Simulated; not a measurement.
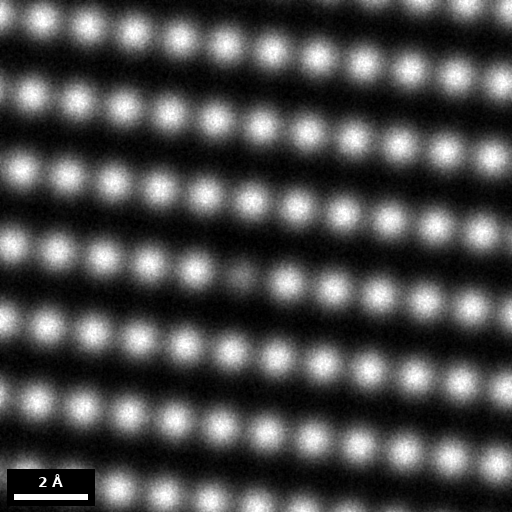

Z-contrast image of Co (Fm-3m, No. 225) along [211]. Simulation: incoherent imaging, intensity Z^1.6 per atom, probe width 0.82 Å, thin sample. The probe carries 25 % of its weight in a tail 2.5 times as wide. Shot noise was added.

The sample is 2 repeats (8.8 Å) thick. One point defect was put into the perfect crystal, without relaxing the atoms around it. Brightness is counted from the darkest point of the image. Host structure: the input geometry of an electronic-structure calculation (not necessarily at equilibrium).

Question: Where is the defect (in Å from the left and the top edge), and what does its contrast suggest?

Answer: At about 7 Å from the left and 8 Å from the top. The column is dimmer, which points to a vacancy or a lighter atom. The column holds 2 atoms (Co) through the sample, and one Co atom is missing, so its peak drops to about 50 % of that of its equals.

Run time: the run behind this (2 atoms in its input) needed 26 s (wall time) on 2 threads (processor not recorded). The program was a development build.
